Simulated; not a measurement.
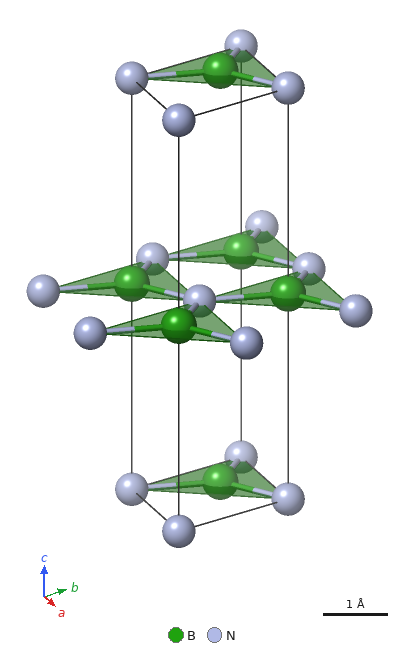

Reference structure: a symmetric starting cell of BN. Style: polyhedral. Shown: the cell of the calculation, slightly off an axis.

The calculation used DFT PBEsol, scalar-relativistic, plane waves, PAW. Set-up: plane-wave cutoff 420 eV; k-point mesh 12 × 12 × 4; occupations gaussian; smearing width 0.02 eV; no spin polarisation.

The variant: The cell is strained by −3.2 % along c and +2.8 % across it (volume +2.3 %), the atoms keeping their fractional coordinates. No relaxation follows. The starting cell wasn't computed here and needn't be at equilibrium, so pressure and forces aren't due to the change alone.

Q: What is the effect?

A: Near-neighbour distances before and after: B–N 1.449 → 1.490 Å. The space group stays P-6m2 (No. 187). The pressure is −19.0 GPa (not all of it need come from the change, since the unchanged cell can be under pressure at this level too). The principal stresses (compression positive) are 1.3 GPa along c and −29.1 GPa across it. All forces vanish by symmetry.

Drawn alike, the variant:

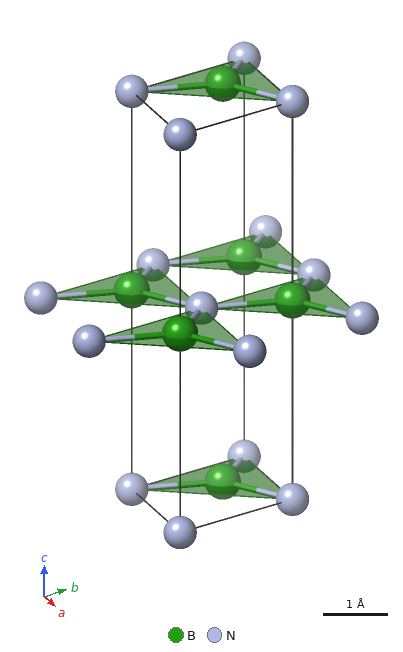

Run time: the PBEsol single point behind this (4 atoms in its input) took 2.1 s of wall time on one thread (processor not recorded). The command was `dft run input.yaml --threads 1 --pin off --max-ram 1331MiB --backend cpu --events-out ev --progress --plain --runs-dir out`. The program was a development build.
